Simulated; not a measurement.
**Run report: WN$_{2}$, single-point calculation**

WN$_{2}$ (3 atoms in the cell), computed with DFT PBE, scalar-relativistic, plane waves, PAW, no spin polarisation.

The structure derives from a Materials Project entry. It belongs to a series of runs on one base structure; here: the database's cell and atoms.

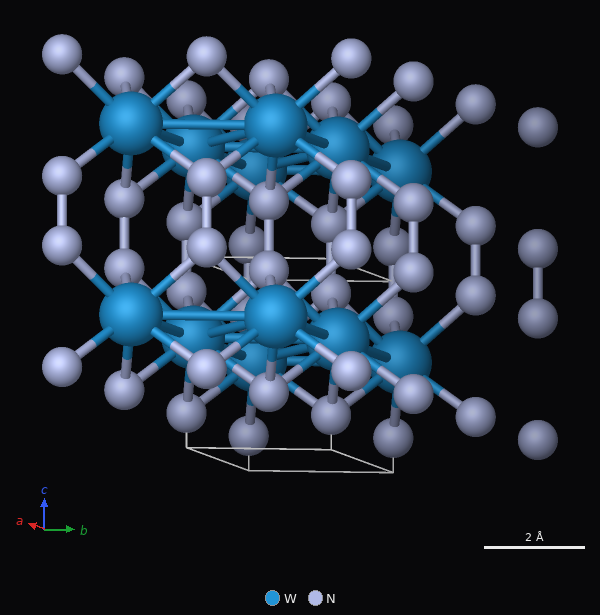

The structure (ball-and-stick view of the cell of the calculation, repeated 3 × 2 × 2, seen at an oblique angle).

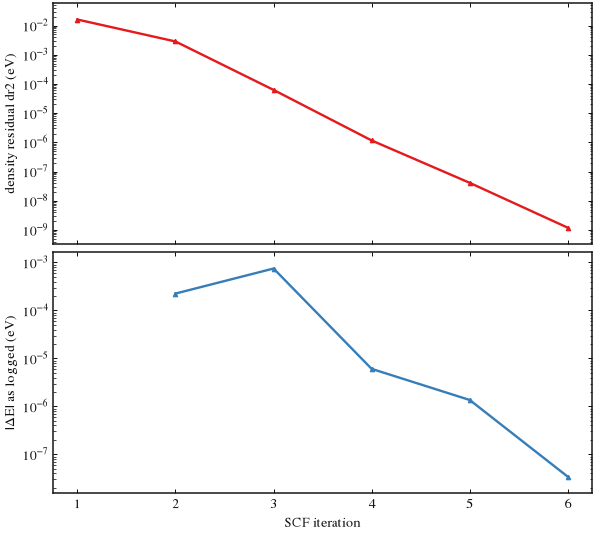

Convergence of the self-consistent field: density residual dr2 and size of the energy change against the SCF iteration. The residual falls at every step.

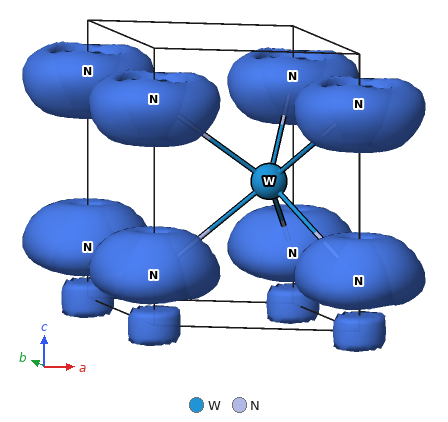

Isosurface of the ELF at 0.7 (blue), seen slightly off an axis. Core shells and regions of very low density are left out. Sticks mark near contacts. The outline is the cell set on symmetry axes. Values along the shortest contacts: N–N (1.42 Å): the ELF peaks at about 0.85 between the atoms, which marks localised, shared-pair bonding. W–N (2.09 Å): the ELF is about 0.25 at the midpoint. The fields are those of the smooth PAW valence density.

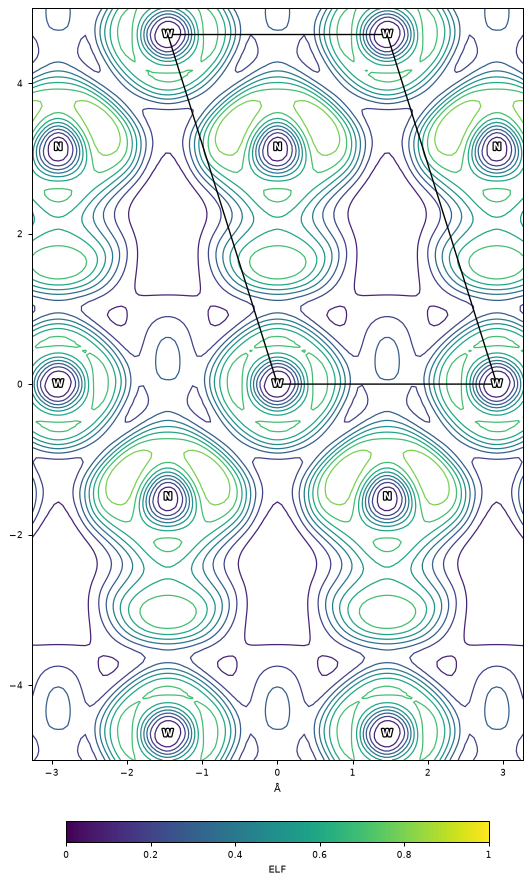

ELF on the (011) plane of the conventional cell. The section cuts through W and N sites. W–N (2.09 Å): the ELF is about 0.25 at the midpoint. W–W (2.92 Å): the ELF is about 0.30 at the midpoint. The strong features right at W lie inside the PAW spheres (semicore, d or f shells) and say nothing about bonding.

The input and output of the run follow.

**Input**
```yaml
crystal:
  lattice:
    - [2.9164117219, 0.0, 0.0]
    - [-1.4582058609, 2.525686639, 0.0]
    - [0.0, 0.0, 3.90110873]
  atoms:
    - { symbol: W, position: [0.66666667, 0.33333333, 0.5] }
    - { symbol: "N", position: [0.0, 0.0, 0.81824904] }
    - { symbol: "N", position: [0.0, 0.0, 0.18175096] }
basis:
  ecutwfc: 420
kpoints:
  mp_grid: { grid: [12, 12, 8] }
hamiltonian:
  xc: pbe
scf:
  occupations: { method: gaussian, width: 0.02 }
output:
  forces: true
  stress: true
  eigenvalues: true
  populations: true
  write_density: true
  write_potential: true
  elf: true
  volumetric_format: npy
```

Command:
```bash
dft run input.yaml --threads 1 --pin off --max-ram 2560MiB --backend cpu --events-out ev --progress --plain --runs-dir out
```

**The program's output**
```
Engine: dft, aarch64-unknown-linux-gnu
Pseudopotentials: kind: paw
Pseudopotential: W, paw, valence charge 14, recommended cutoff 420 eV (normal), W.paw
Pseudopotential: N, paw, valence charge 5, recommended cutoff 420 eV (normal), N.paw
Functional definition: PBE
  parameter kappa = 0.804
  parameter beta = 0.06672455060314922
  exchange = pbe_x(kappa = kappa, mu = beta*pi^2/3)
  correlation = pbe_c(beta = beta)
Crystal: 3 atoms, lattice volume = 28.735 Å³
Basis set: ecut = 420 eV, 565 PW (Γ), exchange–correlation on 40×40×54 points (8 copies of the dense FFT grid, shifted against one another)
Bands: 16, of which v1, the nominal top of the filled ones, is band 12 counted from 1 (11 counted from 0)
Symmetry: 12 space group operations
Space group: P-6m2 (ITA 187), of the structure as read, at distance tolerance 3.1e-5 Å
k-points: 95 of 1152 (time reversal used)
Non-local potential: W, projectors of the file, l = 0: 3, l = 1: 2, l = 2: 2, l = 3: 1
Non-local potential: N, projectors of the file, l = 0: 2, l = 1: 2, l = 2: 1
PAW form: soft (Blöchl's): semilocal exchange-correlation on the pseudo side does not see the compensation charge
PAW one-centre angular grid: W, 590 points (default); XC on 64 Gauss nodes
PAW one-centre angular grid: N, 110 points (default); XC on 64 Gauss nodes
Initial density: superposition of atomic densities (neutral atoms: chi_scale 0, normalization atom), corrected by the library's trained network
Initial wavefunctions: pseudopotential atomic-orbital guess
Functional: x = pbe(κ = 0.804, μ = 0.2195149727645171), c = pbe(β = 0.06672455060314922)
SCF iter   1: F=—  HF=-11153.612147 eV  |F-HF|=—  |Δ(HF+E_count)|=         —  Δρ=1.05e-2  dr2=1.61e-2  ethr=1.77e-3  ⟨swp⟩=6.2  Hψ=8090  notcnv=0
preconditioner: auto → none  [insulator: Δε(μ)=1.134 eV  Ē_g=11.862 eV  σ=0.020 eV  W_gap=1.00  n_scr=8 (ndim 8)  ℏωp=27.7 eV  f_vac=0.001  D(μ)=0.00/eV (n_scr^D=0)  ε∞_Penn≈6.5]
SCF iter   2: F=—  HF=-11153.612372 eV  |F-HF|=—  |Δ(HF+E_count)|=   2.25e-4  Δρ=5.05e-3  dr2=2.85e-3  ethr=6.72e-5  ⟨swp⟩=2.0  Hψ=2667  notcnv=0
SCF iter   3: F=—  HF=-11153.613121 eV  |F-HF|=—  |Δ(HF+E_count)|=   7.48e-4  Δρ=5.75e-4  dr2=6.25e-5  ethr=1.19e-5  ⟨swp⟩=2.6  Hψ=2258  notcnv=0
SCF iter   4: F=—  HF=-11153.613115 eV  |F-HF|=—  |Δ(HF+E_count)|=   6.06e-6  Δρ=1.24e-4  dr2=1.16e-6  ethr=2.60e-7  ⟨swp⟩=2.0  Hψ=2203  notcnv=0
iter 5 did not close the SCF: its close was put off for the readings that it lacked (scf_convergence_deferred on its scf_iter line)
SCF iter   5: F=-11153.613116 eV  HF=-11153.613116 eV  |F-HF|=2.81e-8  |Δ(HF+E_count)|=   1.36e-6  Δρ=2.33e-5  dr2=4.10e-8  ethr=4.83e-9  ⟨swp⟩=2.0  Hψ=2546  notcnv=0
SCF iter   6: F=-11153.613116 eV  HF=-11153.613116 eV  |F-HF|=5.38e-10  |Δ(HF+E_count)|=   3.42e-8  Δρ=3.35e-6  dr2=1.19e-9  ethr=1.71e-10  ⟨swp⟩=6.9  Hψ=9752  notcnv=0
SCF 1 converged in 6 iterations: F = -11153.613116 eV  dr2 = 1.19e-9
  greatest PAW one-centre occupation: 1.000 electrons in one spin orbital (limit 2), on the W atom at site 0 (counted from 0), in its partial waves of l = 0
SCF converged after 6 iterations
Free energy (F): -11153.613116 eV
Harris-Foulkes:  -11153.613116 eV  (|F-HF|=5.38e-10)
Internal energy: -11153.613116 eV  (E = F + TS)
E sigma→0 (E₀):  -11153.613116 eV
Fermi energy:    18.247288 eV
--- Per-component energies (eV) ---
  E_band       = -87.284707
  E_kinetic    = 715.500050
  E_local      = -1062.700866  (includes V_loc(G=0)·N_el)
  E_nonlocal   = 90.145737
  E_hartree    = 362.409434
  E_xc         = -387.452444
  E_vxc        = -392.073200  (∫ρ·V_xc dr)
  E_paw        = -8816.777472  (= ΣΔE_a)
  E_vpaw       = -162.974935  (= ΣTr[D̂ρ^β])
  E_aug_tail   = 0.000148  (compensation charges beyond the density's cutoff)
  E_ewald      = -2054.737703
  E_smearing   = -0.000000  (= −TS)
  E_closure    = 0.000000  (closes the sum)
  Σ components = -11153.613116   (vs F -11153.613116, Δ=0.00e0)
--- Forces (eV/Å), atoms counted from 1 ---
  atom   1  W      0.00000000    -0.00000000     0.00000000
  atom   2  N      0.00000000     0.00000000     0.03824101
  atom   3  N      0.00000000     0.00000000    -0.03824101
  max |Σ_I F_I| component: 3.52e-16 eV/Å
--- Stress (GPa, compression-positive) ---
        3.019655       0.000000       0.000000
        0.000000       3.019655       0.000000
        0.000000       0.000000       3.991151
  P = ⅓ Tr σ = 3.3435 GPa (33.435 kbar)
--- Band table (eV; the first three rows and the last of 95) ---
  k-point 0: bands = ["-57.0379", "-21.2751", "-21.0609", "-21.0609", "-3.0296", "5.6922", "6.4725", "11.5921", "11.5921", "15.5737", "15.5737", "16.5409", "19.0417", "19.0417", "21.2088", "21.9774"]
  k-point 1: bands = ["-57.0378", "-21.2807", "-21.0607", "-21.0607", "-2.9126", "4.5025", "7.7762", "11.6779", "11.6779", "15.2339", "15.2339", "16.4218", "19.3559", "19.3559", "21.2635", "21.9356"]
  k-point 2: bands = ["-57.0377", "-21.2943", "-21.0601", "-21.0601", "-2.5948", "3.1829", "9.4437", "11.9293", "11.9293", "14.5151", "14.5151", "15.9577", "19.8919", "19.8919", "21.5262", "21.9381"]
  k-point 94: bands = ["-56.9716", "-21.6949", "-21.5884", "-21.1143", "-1.6206", "4.1310", "8.8847", "10.2862", "11.5707", "13.9041", "14.0217", "17.6809", "19.2609", "19.5050", "22.0798", "23.2835"]
--- Löwdin populations: 3 sites ---
  site symbol       q [e]
     0      W     13.0529
     1      N      5.4131
     2      N      5.4131
  spilling = 0.005041 (of n_electrons = 24.000000)
```

**File populations.tsv**
```
# site	symbol	l	j	q
# orbitals = lowdin
# n_electrons = 24.000000
# spilling = 0.005041
0	W	0_5S	-	1.964814
0	W	0_6S	-	0.508746
0	W	1_5P	-	5.987020
0	W	2_5D	-	4.592284
1	N	0_2S	-	1.428283
1	N	1_2P	-	3.984790
2	N	0_2S	-	1.428283
2	N	1_2P	-	3.984790
```

**Summary**

```csv
quantity,value
outcome,converged
space group (tolerance 0.01 Å),P-6m2 (187)
electrons treated,24
free energy,−11153.6131 eV
Fermi energy,18.247 eV
gap on the k-point mesh,1.13 eV
pressure,3.34 GPa
largest force (length of the vector),0.038 eV/Å
hardware,"1 thread of Arm Neoverse V1, 24 GiB of memory available, shared host"
wall time,6 s
peak memory,0.33 GiB
```

**Notes**

Spin–orbit coupling is left out, which matters for W.
